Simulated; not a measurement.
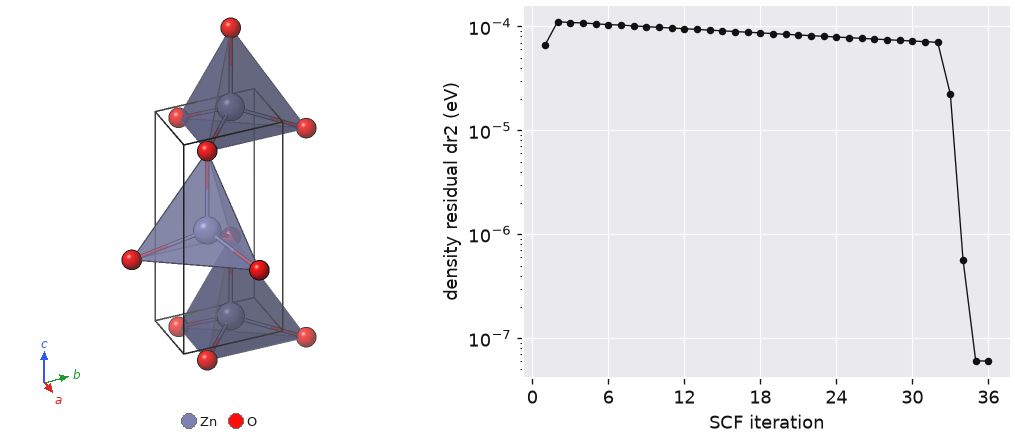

Beside the plot: the structure in its conventional cell.

The plot shows the SCF iterations of a calculation: density residual dr2. The starting density is a sum of atomic densities corrected by a trained network, so the first residual is already small.

ZnO (4 atoms in the cell), run with an electronic-structure code.

```
crystal:
  lattice:
    - [3.279440105096, 2.886750322673e-11, 0.0]
    - [-1.639720052573, 2.840078441189, 0.0]
    - [0.0, 0.0, 5.2934578173]
  atoms:
    - { symbol: Zn, position: [0.3333333333333, 0.6666666666667, 0.0015089684] }
    - { symbol: Zn, position: [0.6666666666667, 0.3333333333333, 0.5015089684] }
    - { symbol: O, position: [0.3333333333333, 0.6666666666667, 0.3805910316] }
    - { symbol: O, position: [0.6666666666667, 0.3333333333333, 0.8805910316] }
basis:
  ecutwfc: 420
  ecutrho_ratio: 4
kpoints:
  mp_grid: { grid: [12, 12, 8] }
hamiltonian:
  xc: pbe
scf:
  occupations: { method: gaussian, width: 0.05 }
  mixing: { algorithm: anderson, beta: 0.005, ndim: 1 }
  max_iter: 50
output:
  forces: true
  stress: true
```

Launched with:
```bash
dft run input.yaml --threads 2 --pin off --max-ram 2662MiB --backend cpu --events-out ev --progress --plain --runs-dir out
```

### Was self-consistency reached?

It converged, after 36 iterations. Up to iteration 32 density mixing fails to converge: the residual only creeps down, by about 1 % a step, and is still near 7 × 10⁻⁵. After iteration 32 the program gave up density mixing and went on by direct minimisation of the free energy, which closed the SCF.

### Is anything amiss with this input?

The input holds an odd setting (mixing far too weak). The SCF closed; whether the result suffers isn't judged here.
